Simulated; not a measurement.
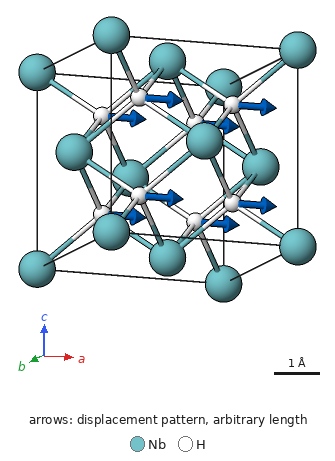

The lowest optical mode of crystalline NbH2, space group Fm-3m (No. 225), at the zone centre. The blue arrows are the displacements of the atoms (eigenvector over the root of the mass), of arbitrary overall length and sign. A ball-and-stick model of the conventional cell (4 times the calculation's cell), seen from a free direction. Lengths and directions refer to the drawn axes.

Computed with DFT PBEsol, scalar-relativistic, plane waves, PAW. (plane-wave cutoff 420 eV; k-point mesh 16 × 16 × 16; occupations fermi dirac; smearing width 0.15 eV; no spin polarisation)

The frequencies depend somewhat on the k-mesh and the smearing.

Is the structure stable against all modes at this point?

Answer. Yes: this softest mode has a real frequency, and so have all others here. That speaks for this wave vector alone: the rest of the zone wasn't checked in this run. This is the T₁u mode (triply degenerate; one member of the set is drawn) at 1112 cm⁻¹, the lowest optical level, infrared-active by symmetry. The Nb atoms hardly move; the H sublattice moves as a whole against them, along a; the kinetic energy is shared as H 98 %, Nb 2 %. The crystal is a metal, so free carriers screen the infrared response.

Cost: a run of the PBEsol phonon calculation behind this took 26 s of wall time on one thread of Arm Neoverse V1, with a peak memory of 0.54 GiB. Launch command: `dft run input.yaml --threads 1 --pin off --max-ram 3072MiB --backend cpu --events-out ev --progress --plain --runs-dir out`. The host was shared with other jobs. The program was a development build.
